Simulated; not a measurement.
# YMg: energies, forces and stress near the listed structure

How do energy, forces, pressure and gap of YMg change under moves of single atoms, swapped elements, distortions that keep the symmetry, other functionals? Each case is one self-consistent run.

Computed with an electronic-structure code (DFT PBEsol, scalar-relativistic, plane waves, PAW, unless a step's input says otherwise).

1 further run of the same task is left out (set aside as unsound or not needed).

### 1 The starting structure

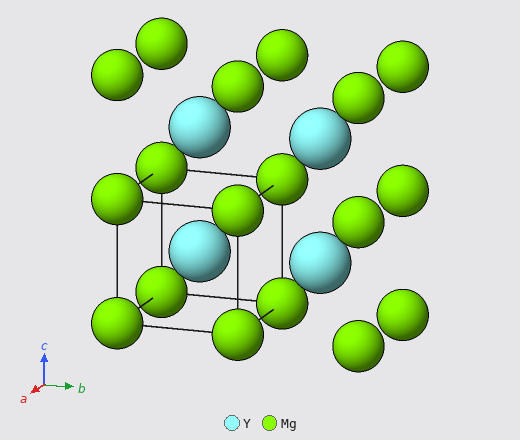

The starting structure, seen slightly off an axis (yttrium teal, magnesium green). 1×2×2 cells are drawn. Atoms on the faces are drawn again on the opposite ones.

Coordinates:

```cif
data_structure
_symmetry_space_group_name_H-M 'Pm-3m'
_symmetry_Int_Tables_number 221
_cell_length_a 3.7970
_cell_length_b 3.7970
_cell_length_c 3.7970
_cell_angle_alpha 90.000
_cell_angle_beta 90.000
_cell_angle_gamma 90.000
_cell_volume 54.74
loop_
_atom_site_label
_atom_site_type_symbol
_atom_site_symmetry_multiplicity
_atom_site_Wyckoff_symbol
_atom_site_fract_x
_atom_site_fract_y
_atom_site_fract_z
_atom_site_occupancy
Y1 Y 1 b 0.50000 0.50000 0.50000 1
Mg1 Mg 1 a 0.00000 0.00000 0.00000 1
```

The structure comes from the Crystallography Open Database.

### 2 One atom moved

Against the listed cell: atom 2 (Mg) moved by 0.38 Å.

The input, input.yaml:

```yaml
crystal:
  lattice:
    - [3.797, 0.0, 0.0]
    - [0.0, 3.797, 0.0]
    - [0.0, 0.0, 3.797]
  atoms:
    - { symbol: "Y", position: [0.5, 0.5, 0.5] }
    - { symbol: Mg, position: [-0.0501896234, 0.0447116144, 0.0723597577] }
basis:
  ecutwfc: 420
kpoints:
  mp_grid: { grid: [10, 10, 10] }
hamiltonian:
  xc: pbesol
scf:
  occupations: { method: gaussian, width: 0.1 }
output:
  forces: true
  stress: true
  eigenvalues: true
```

Started as:

```console
dft run input.yaml --threads 1 --pin off --max-ram 1331MiB --backend cpu --events-out ev --progress --plain --runs-dir out
```

Log, cut to the lines that bear on the results:

```text
Warning: RAYON_NUM_THREADS=1 ignored (pool sized by the plan → 1); use --threads N
[...]
Pseudopotentials: kind: paw
Pseudopotential: Y, paw, valence charge 11, recommended cutoff 420 eV (normal), Y.paw
Pseudopotential: Mg, paw, valence charge 10, recommended cutoff 420 eV (normal), Mg.paw
Functional definition: PBEsol
[...]
Crystal: 2 atoms, lattice volume = 54.742 Å³
Basis set: ecut = 420 eV, 1045 PW (Γ), exchange–correlation on 54×54×54 points (8 copies of the dense FFT grid, shifted against one another)
Bands: 15, of which v1, the nominal top of the filled ones, is band 11 counted from 1 (10 counted from 0)
Symmetry: 1 space group operations
Space group: P1 (ITA 1), of the structure as read, at distance tolerance 3.8e-5 Å
k-points: 504 of 1000 (time reversal used)
[...]
SCF iter   1: F=—  HF=-5707.086028 eV  |F-HF|=—  |Δ(HF+E_count)|=         —  Δρ=2.21e-3  dr2=1.24e-3  ethr=1.77e-3  ⟨swp⟩=5.3  Hψ=35426  notcnv=0
[...]
SCF iter   6: F=-5707.084501 eV  HF=-5707.084501 eV  |F-HF|=3.44e-8  |Δ(HF+E_count)|=   1.45e-7  Δρ=9.86e-6  dr2=5.23e-8  ethr=4.76e-10  ⟨swp⟩=3.3  Hψ=27003  notcnv=0
[...]
SCF converged after 6 iterations
Free energy (F): -5707.084501 eV
[...]
E sigma→0 (E₀):  -5707.078540 eV
Entropy (-TS):   -0.011922 eV (-5.961 meV/atom)
Fermi energy:    7.747397 eV
[...]
--- Forces (eV/Å), atoms counted from 1 ---
  atom   1  Y     -0.72561468     0.65354014     0.98935013
  atom   2  Mg     0.72561187    -0.65353775    -0.98933870
[...]
--- Stress (GPa, compression-positive) ---
        0.318593      -0.815229      -1.240015
       -0.815229       0.435278       1.116192
       -1.240015       1.116192      -0.249187
  P = ⅓ Tr σ = 0.1682 GPa (1.682 kbar)
--- Band table (eV; the first three rows and the last of 504) ---
  k-point 0: bands = ["-67.1358", "-34.9461", "-34.0909", "-34.0746", "-34.0707", "-14.9034", "-14.8799", "-14.8779", "2.1883", "7.4723", "7.4753", "11.0706", "11.2473", "11.2846", "12.5040"]
[...]
```

It took 59 s on 1 thread of an x86-64 CPU, shared host; peak memory 0.7 GiB.

### 3 Functional and cell changed: PBE

Against the listed cell: strain xx, yy, zz, yz, xz, xy = -1.8, -1.8, -1.8, +0.0, +0.0, +0.0 %.

The input, input.yaml:

```yaml
crystal:
  lattice:
    - [3.72952731, 0.0, 0.0]
    - [0.0, 3.72952731, 0.0]
    - [0.0, 0.0, 3.72952731]
  atoms:
    - { symbol: "Y", position: [0.5, 0.5, 0.5] }
    - { symbol: Mg, position: [0.0, 0.0, 0.0] }
basis:
  ecutwfc: 420
kpoints:
  mp_grid: { grid: [12, 12, 12] }
hamiltonian:
  xc: pbe
scf:
  occupations: { method: gaussian, width: 0.1 }
output:
  forces: true
  stress: true
  eigenvalues: true
```

Started as:

```console
dft run input.yaml --threads 1 --pin off --max-ram 1331MiB --backend cpu --events-out ev --progress --plain --runs-dir out
```

Log, cut to the lines that bear on the results:

```text
Warning: RAYON_NUM_THREADS=1 ignored (pool sized by the plan → 1); use --threads N
[...]
Pseudopotentials: kind: paw
Pseudopotential: Y, paw, valence charge 11, recommended cutoff 420 eV (normal), Y.paw
Pseudopotential: Mg, paw, valence charge 10, recommended cutoff 420 eV (normal), Mg.paw
Functional definition: PBE
[...]
Crystal: 2 atoms, lattice volume = 51.875 Å³
Basis set: ecut = 420 eV, 1021 PW (Γ), exchange–correlation on 50×50×50 points (8 copies of the dense FFT grid, shifted against one another)
Bands: 15, of which v1, the nominal top of the filled ones, is band 11 counted from 1 (10 counted from 0)
Symmetry: 48 space group operations
Space group: Pm-3m (ITA 221), of the structure as read, at distance tolerance 3.7e-5 Å
k-points: 84 of 1728
[...]
SCF iter   1: F=—  HF=-5772.671425 eV  |F-HF|=—  |Δ(HF+E_count)|=         —  Δρ=1.06e-3  dr2=3.59e-4  ethr=1.77e-3  ⟨swp⟩=5.0  Hψ=5837  notcnv=0
[...]
SCF iter   6: F=-5772.670898 eV  HF=-5772.670898 eV  |F-HF|=4.32e-9  |Δ(HF+E_count)|=   1.80e-8  Δρ=3.86e-6  dr2=6.44e-9  ethr=3.42e-10  ⟨swp⟩=3.3  Hψ=4329  notcnv=0
[...]
SCF converged after 6 iterations
Free energy (F): -5772.670898 eV
[...]
E sigma→0 (E₀):  -5772.664078 eV
Entropy (-TS):   -0.013641 eV (-6.820 meV/atom)
Fermi energy:    8.413383 eV
[...]
--- Forces (eV/Å), atoms counted from 1 ---
  atom   1  Y      0.00000000     0.00000000    -0.00000000
  atom   2  Mg    -0.00000000     0.00000000    -0.00000000
[...]
--- Stress (GPa, compression-positive) ---
        2.695888       0.000000      -0.000000
        0.000000       2.695888       0.000000
        0.000000       0.000000       2.695888
  P = ⅓ Tr σ = 2.6959 GPa (26.959 kbar)
--- Band table (eV; the first three rows and the last of 84) ---
  k-point 0: bands = ["-66.7343", "-34.2483", "-33.4876", "-33.4876", "-33.4876", "-14.1607", "-14.1607", "-14.1607", "2.6787", "8.1215", "8.1215", "12.1202", "12.1202", "12.1202", "13.3007"]
[...]
```

Wall time 7.3 s (1 thread of an x86-64 CPU, shared host); peak memory 0.36 GiB.

### 4 Substitution of an element, cell strained: Mg → Hg, first probe

The change: Hg takes all sites of Mg, and lengths are scaled by 0.984 as a first guess of the size; strain xx, yy, zz, yz, xz, xy = +1.7, +1.7, +1.7, +0.0, +0.0, +0.0 %.

The input, input.yaml:

```yaml
crystal:
  lattice:
    - [3.7992605801, 0.0, 0.0]
    - [0.0, 3.7992605801, 0.0]
    - [0.0, 0.0, 3.7992605801]
  atoms:
    - { symbol: "Y", position: [0.5, 0.5, 0.5] }
    - { symbol: Hg, position: [0.0, 0.0, 0.0] }
basis:
  ecutwfc: 420
kpoints:
  mp_grid: { grid: [6, 6, 6] }
hamiltonian:
  xc: pbesol
scf:
  occupations: { method: gaussian, width: 0.1 }
output:
  forces: true
  stress: true
  eigenvalues: true
```

Started as:

```console
dft run input.yaml --threads 1 --pin off --max-ram 1331MiB --backend cpu --events-out ev --progress --plain --runs-dir out
```

Log, cut to the lines that bear on the results:

```text
[...]
SCF converged after 6 iterations
Free energy (F): -17464.198298 eV
[...]
E sigma→0 (E₀):  -17464.192718 eV
Entropy (-TS):   -0.011158 eV (-5.579 meV/atom)
Fermi energy:    12.315032 eV
[...]
--- Forces (eV/Å), atoms counted from 1 ---
  atom   1  Y      0.00000000    -0.00000000     0.00000000
  atom   2  Hg    -0.00000000     0.00000000     0.00000000
[...]
--- Stress (GPa, compression-positive) ---
       -6.319361       0.000000       0.000000
        0.000000      -6.319361       0.000000
        0.000000       0.000000      -6.319361
  P = ⅓ Tr σ = -6.3194 GPa (-63.194 kbar)
--- Band table (eV; the first three rows and the last of 20) ---
  k-point 0: bands = ["-103.0409", "-51.3923", "-51.3923", "-51.3923", "-31.0864", "-10.9861", "-10.9861", "-10.9861", "4.7181", "4.8349", "4.8349", "5.2901", "5.2901", "5.2901", "12.4963", "12.4963", "15.6896", "15.6896", "15.6896", "16.3675"]
[...]
```

It took 3.9 s on 1 thread of an x86-64 CPU, shared host; peak memory 0.33 GiB.

### 5 Substitution of an element, cell strained: Mg → Hg

Edit input.yaml of step 4 so:

```diff
@@ -11,3 +11,3 @@
 kpoints:
-  mp_grid: { grid: [6, 6, 6] }
+  mp_grid: { grid: [12, 12, 12] }
 hamiltonian:
@@ -20 +20,5 @@
   eigenvalues: true
+  write_density: true
+  write_potential: true
+  elf: true
+  volumetric_format: npy
```

Started as:

```console
dft run input.yaml --threads 1 --pin off --max-ram 1331MiB --backend cpu --events-out ev --progress --plain --runs-dir out
```

Log, cut to the lines that bear on the results:

```text
Warning: RAYON_NUM_THREADS=1 ignored (pool sized by the plan → 1); use --threads N
[...]
Pseudopotentials: kind: paw
Pseudopotential: Y, paw, valence charge 11, recommended cutoff 420 eV (normal), Y.paw
Pseudopotential: Hg, paw, valence charge 20, recommended cutoff 420 eV (normal), Hg.paw
Functional definition: PBEsol
[...]
Crystal: 2 atoms, lattice volume = 54.840 Å³
Basis set: ecut = 420 eV, 1045 PW (Γ), exchange–correlation on 54×54×54 points (8 copies of the dense FFT grid, shifted against one another)
Bands: 20, of which v1, the nominal top of the filled ones, is band 16 counted from 1 (15 counted from 0)
Symmetry: 48 space group operations
Space group: Pm-3m (ITA 221), of the structure as read, at distance tolerance 3.8e-5 Å
k-points: 84 of 1728
[...]
SCF iter   1: F=—  HF=-17464.193789 eV  |F-HF|=—  |Δ(HF+E_count)|=         —  Δρ=3.10e-3  dr2=5.83e-3  ethr=1.77e-3  ⟨swp⟩=5.4  Hψ=6734  notcnv=0
[...]
SCF iter   6: F=-17464.192535 eV  HF=-17464.192535 eV  |F-HF|=6.08e-10  |Δ(HF+E_count)|=   2.34e-8  Δρ=3.01e-6  dr2=3.21e-9  ethr=2.92e-10  ⟨swp⟩=5.3  Hψ=9680  notcnv=0
[...]
SCF converged after 6 iterations
Free energy (F): -17464.192535 eV
[...]
E sigma→0 (E₀):  -17464.187259 eV
Entropy (-TS):   -0.010552 eV (-5.276 meV/atom)
Fermi energy:    12.249882 eV
[...]
--- Forces (eV/Å), atoms counted from 1 ---
  atom   1  Y      0.00000000    -0.00000000     0.00000000
  atom   2  Hg     0.00000000     0.00000000    -0.00000000
[...]
--- Stress (GPa, compression-positive) ---
       -6.245176       0.000000       0.000000
        0.000000      -6.245176       0.000000
        0.000000       0.000000      -6.245176
  P = ⅓ Tr σ = -6.2452 GPa (-62.452 kbar)
--- Band table (eV; the first three rows and the last of 84) ---
  k-point 0: bands = ["-103.0202", "-51.3709", "-51.3709", "-51.3709", "-31.1039", "-11.0027", "-11.0027", "-11.0027", "4.7254", "4.8543", "4.8543", "5.3112", "5.3112", "5.3112", "12.4913", "12.4913", "15.6768", "15.6768", "15.6768", "16.3722"]
[...]
```

It took 13 s on 1 thread of an x86-64 CPU, shared host; peak memory 0.38 GiB.

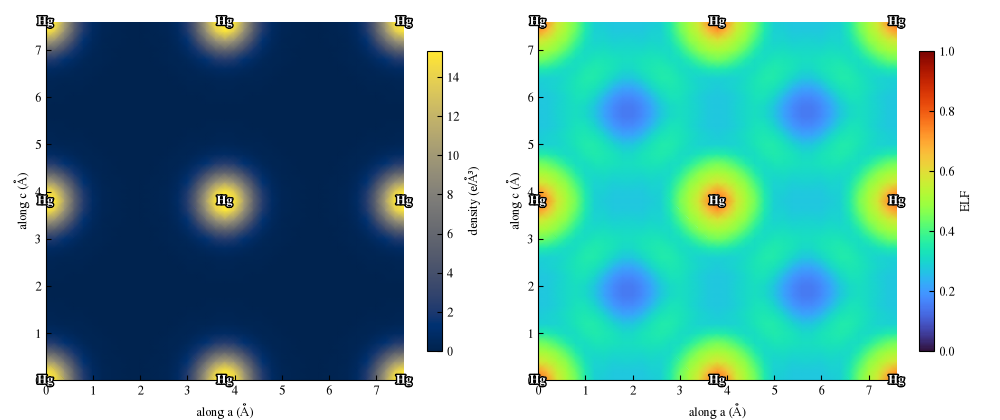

Density (left) and ELF (right) in a lattice plane of the grid's cell (edges 3.80 and 3.80 Å, at 0.000 of the third edge), which holds Hg. Only atoms in the plane are labelled; the density scale stops at 15.32 e/Å³. Both are smooth fields of the valence electrons: close to the nuclei they are not physical.

### 6 A distortion that keeps the symmetry

What differs from the listed cell: strain xx, yy, zz, yz, xz, xy = -0.6, -0.6, -0.6, +0.0, +0.0, +0.0 %.

The input, input.yaml:

```yaml
crystal:
  lattice:
    - [3.7730789, 0.0, 0.0]
    - [0.0, 3.7730789, 0.0]
    - [0.0, 0.0, 3.7730789]
  atoms:
    - { symbol: "Y", position: [0.5, 0.5, 0.5] }
    - { symbol: Mg, position: [0.0, 0.0, 0.0] }
basis:
  ecutwfc: 420
kpoints:
  mp_grid: { grid: [12, 12, 12] }
hamiltonian:
  xc: pbesol
scf:
  occupations: { method: gaussian, width: 0.1 }
output:
  forces: true
  stress: true
  eigenvalues: true
```

Started as:

```console
dft run input.yaml --threads 1 --pin off --max-ram 1331MiB --backend cpu --events-out ev --progress --plain --runs-dir out
```

Log, cut to the lines that bear on the results:

```text
Warning: RAYON_NUM_THREADS=1 ignored (pool sized by the plan → 1); use --threads N
[...]
Pseudopotentials: kind: paw
Pseudopotential: Y, paw, valence charge 11, recommended cutoff 420 eV (normal), Y.paw
Pseudopotential: Mg, paw, valence charge 10, recommended cutoff 420 eV (normal), Mg.paw
Functional definition: PBEsol
[...]
Crystal: 2 atoms, lattice volume = 53.714 Å³
Basis set: ecut = 420 eV, 1021 PW (Γ), exchange–correlation on 54×54×54 points (8 copies of the dense FFT grid, shifted against one another)
Bands: 15, of which v1, the nominal top of the filled ones, is band 11 counted from 1 (10 counted from 0)
Symmetry: 48 space group operations
Space group: Pm-3m (ITA 221), of the structure as read, at distance tolerance 3.8e-5 Å
k-points: 84 of 1728
[...]
SCF iter   1: F=—  HF=-5707.338813 eV  |F-HF|=—  |Δ(HF+E_count)|=         —  Δρ=2.19e-3  dr2=1.18e-3  ethr=1.77e-3  ⟨swp⟩=5.2  Hψ=5874  notcnv=0
[...]
SCF iter   6: F=-5707.337278 eV  HF=-5707.337278 eV  |F-HF|=1.94e-9  |Δ(HF+E_count)|=   1.08e-8  Δρ=3.78e-6  dr2=3.67e-9  ethr=2.22e-10  ⟨swp⟩=3.2  Hψ=4596  notcnv=0
[...]
SCF converged after 6 iterations
Free energy (F): -5707.337278 eV
[...]
E sigma→0 (E₀):  -5707.330431 eV
Entropy (-TS):   -0.013693 eV (-6.847 meV/atom)
Fermi energy:    7.963653 eV
[...]
--- Forces (eV/Å), atoms counted from 1 ---
  atom   1  Y      0.00000000    -0.00000000     0.00000000
  atom   2  Mg    -0.00000000    -0.00000000     0.00000000
[...]
--- Stress (GPa, compression-positive) ---
       -0.476249       0.000000       0.000000
       -0.000000      -0.476249       0.000000
        0.000000       0.000000      -0.476249
  P = ⅓ Tr σ = -0.4762 GPa (-4.762 kbar)
--- Band table (eV; the first three rows and the last of 84) ---
  k-point 0: bands = ["-66.8851", "-34.7120", "-33.8275", "-33.8275", "-33.8275", "-14.6450", "-14.6450", "-14.6450", "2.3181", "7.7047", "7.7047", "11.5355", "11.5355", "11.5355", "12.6934"]
[...]
```

Run time: 7.6 s. Hardware: 1 thread of an x86-64 CPU, shared host; peak memory 0.37 GiB.

### 7 Changed: ecutwfc 250 eV

Edit input.yaml of step 6 so:

```diff
@@ -9,3 +9,3 @@
 basis:
-  ecutwfc: 420
+  ecutwfc: "250 eV"
 kpoints:
@@ -18,3 +18,3 @@
   forces: true
+  eigenvalues: true
   stress: true
-  eigenvalues: true
```

Started as:

```console
dft run input.yaml --threads 1 --pin off --max-ram 1331MiB --backend cpu --events-out ev --progress --plain --runs-dir out
```

Log, cut to the lines that bear on the results:

```text
Warning: basis.ecutwfc = 250 eV is below the records' recommended 420 eV, and the density's cutoff is lower with it unless basis.ecutrho_ratio is high enough to keep the records' density cutoff: compare with a run at a higher cutoff
Warning: RAYON_NUM_THREADS=1 ignored (pool sized by the plan → 1); use --threads N
[...]
Pseudopotentials: kind: paw
Pseudopotential: Y, paw, valence charge 11, recommended cutoff 420 eV (normal), Y.paw
Pseudopotential: Mg, paw, valence charge 10, recommended cutoff 420 eV (normal), Mg.paw
Functional definition: PBEsol
[...]
Crystal: 2 atoms, lattice volume = 53.714 Å³
Basis set: ecut = 250 eV, 461 PW (Γ), exchange–correlation on 40×40×40 points (8 copies of the dense FFT grid, shifted against one another)
Bands: 15, of which v1, the nominal top of the filled ones, is band 11 counted from 1 (10 counted from 0)
Symmetry: 48 space group operations
Space group: Pm-3m (ITA 221), of the structure as read, at distance tolerance 3.8e-5 Å
k-points: 84 of 1728
[...]
SCF iter   1: F=—  HF=-5707.057600 eV  |F-HF|=—  |Δ(HF+E_count)|=         —  Δρ=5.73e-3  dr2=5.12e-3  ethr=1.77e-3  ⟨swp⟩=4.8  Hψ=5680  notcnv=0
[...]
SCF iter   6: F=-5707.052224 eV  HF=-5707.052224 eV  |F-HF|=4.27e-11  |Δ(HF+E_count)|=   5.86e-8  Δρ=1.37e-6  dr2=8.47e-10  ethr=4.76e-10  ⟨swp⟩=4.7  Hψ=4240  notcnv=0
[...]
SCF converged after 6 iterations
Free energy (F): -5707.052224 eV
[...]
E sigma→0 (E₀):  -5707.045426 eV
Entropy (-TS):   -0.013595 eV (-6.797 meV/atom)
Fermi energy:    7.968207 eV
[...]
--- Forces (eV/Å), atoms counted from 1 ---
  atom   1  Y      0.00000000     0.00000000     0.00000000
  atom   2  Mg    -0.00000000     0.00000000    -0.00000000
[...]
--- Stress (GPa, compression-positive) ---
       -0.521777      -0.000000      -0.000000
       -0.000000      -0.521777       0.000000
       -0.000000       0.000000      -0.521777
  P = ⅓ Tr σ = -0.5218 GPa (-5.218 kbar)
--- Band table (eV; the first three rows and the last of 84) ---
  k-point 0: bands = ["-67.0676", "-34.7697", "-33.9914", "-33.9914", "-33.9914", "-14.6742", "-14.6742", "-14.6742", "2.3218", "7.7133", "7.7133", "11.5657", "11.5657", "11.5657", "12.6981"]
[...]
```

It took 4.2 s on 1 thread of an x86-64 CPU, shared host; peak memory 0.32 GiB.

| run | ending | energy change | pressure (GPa) | gap (eV) | force (eV/Å) | cycles | time |
| --- | --- | --- | --- | --- | --- | --- | --- |
| step 6 | converged | 0 | -0.5 | 0.00 | 0.00 | 6 | 7.6 s |
| variant | converged | +142.5 meV/atom | -0.5 | 0.00 | 0.00 | 6 | 4.2 s |

Changing the cutoff moves the energy by +142.5 meV/atom. The lower cutoff gives the higher energy: the smaller basis describes the state less well. The log warns that the cutoff is under what these potentials recommend, so the shift is basis error. Cost: 4.2 s against 7.6 s. These settings are too coarse to quote as the system's properties.

### 8 A single atom displaced

Against the listed cell: atom 2 (Mg) moved by 0.09 Å.

The input, input.yaml:

```yaml
crystal:
  lattice:
    - [3.797, 0.0, 0.0]
    - [0.0, 3.797, 0.0]
    - [0.0, 0.0, 3.797]
  atoms:
    - { symbol: "Y", position: [0.5, 0.5, 0.5] }
    - { symbol: Mg, position: [-0.0115643929, 0.0002528312, -0.0206873848] }
basis:
  ecutwfc: 420
kpoints:
  mp_grid: { grid: [10, 10, 10] }
hamiltonian:
  xc: pbesol
scf:
  occupations: { method: gaussian, width: 0.1 }
output:
  forces: true
  stress: true
  eigenvalues: true
```

Started as:

```console
dft run input.yaml --threads 1 --pin off --max-ram 1331MiB --backend cpu --events-out ev --progress --plain --runs-dir out
```

Log, cut to the lines that bear on the results:

```text
Warning: RAYON_NUM_THREADS=1 ignored (pool sized by the plan → 1); use --threads N
[...]
Pseudopotentials: kind: paw
Pseudopotential: Y, paw, valence charge 11, recommended cutoff 420 eV (normal), Y.paw
Pseudopotential: Mg, paw, valence charge 10, recommended cutoff 420 eV (normal), Mg.paw
Functional definition: PBEsol
[...]
Crystal: 2 atoms, lattice volume = 54.742 Å³
Basis set: ecut = 420 eV, 1045 PW (Γ), exchange–correlation on 54×54×54 points (8 copies of the dense FFT grid, shifted against one another)
Bands: 15, of which v1, the nominal top of the filled ones, is band 11 counted from 1 (10 counted from 0)
Symmetry: 1 space group operations
Space group: P1 (ITA 1), of the structure as read, at distance tolerance 3.8e-5 Å
k-points: 504 of 1000 (time reversal used)
[...]
SCF iter   1: F=—  HF=-5707.321487 eV  |F-HF|=—  |Δ(HF+E_count)|=         —  Δρ=2.16e-3  dr2=1.16e-3  ethr=1.77e-3  ⟨swp⟩=5.3  Hψ=35246  notcnv=0
[...]
SCF iter   6: F=-5707.320006 eV  HF=-5707.320006 eV  |F-HF|=2.10e-9  |Δ(HF+E_count)|=   9.22e-9  Δρ=3.60e-6  dr2=3.20e-9  ethr=2.10e-10  ⟨swp⟩=2.9  Hψ=27372  notcnv=0
[...]
SCF converged after 6 iterations
Free energy (F): -5707.320006 eV
[...]
E sigma→0 (E₀):  -5707.314122 eV
Entropy (-TS):   -0.011768 eV (-5.884 meV/atom)
Fermi energy:    7.774352 eV
[...]
--- Forces (eV/Å), atoms counted from 1 ---
  atom   1  Y     -0.15007199     0.00329081    -0.26670511
  atom   2  Mg     0.15007259    -0.00329084     0.26670561
[...]
--- Stress (GPa, compression-positive) ---
       -1.153126      -0.000985       0.079669
       -0.000985      -1.126342      -0.001749
        0.079669      -0.001749      -1.211363
  P = ⅓ Tr σ = -1.1636 GPa (-11.636 kbar)
--- Band table (eV; the first three rows and the last of 504) ---
  k-point 0: bands = ["-67.1072", "-34.9607", "-34.0499", "-34.0496", "-34.0490", "-14.8937", "-14.8929", "-14.8925", "2.1790", "7.5341", "7.5342", "11.2664", "11.2725", "11.2785", "12.4288"]
[...]
```

It took 57 s on 1 thread of an x86-64 CPU, shared host; peak memory 0.7 GiB.

### 9 Results

| step | case | energy (meV/atom) | pressure (GPa) | largest force (eV/Å) | gap on the mesh (eV) |
| --- | --- | --- | --- | --- | --- |
| 2 | one atom moved | +0.0 | 0.2 | 1.39 | 0.00 |
| 3 | functional and cell changed: PBE | n/a | 2.7 | 0.00 | 0.00 |
| 5 | substitution of an element, cell strained: Mg → Hg | n/a | -6.2 | 0.00 | 0.00 |
| 6 | a distortion that keeps the symmetry | -125.9* | -0.5 | 0.00 | 0.00 |
| 8 | a single atom displaced | -117.8 | -1.2 | 0.31 | 0.00 |

Energies are counted from step 2, with the smearing taken to zero; a star marks another k mesh, which can shift energies by itself, so starred rows don't rank against the others. Other atoms or functionals have another zero of energy (n/a). A gap of 0.00 means none on the mesh at this level.

In words: Among the distorted cells of the listed formula and level the largest force, 1.39 eV/Å, comes in step 2, shared by 2 atoms. The distorted cells of the listed formula and level show no gap on the mesh. Spin-orbit coupling is left out for Hg.
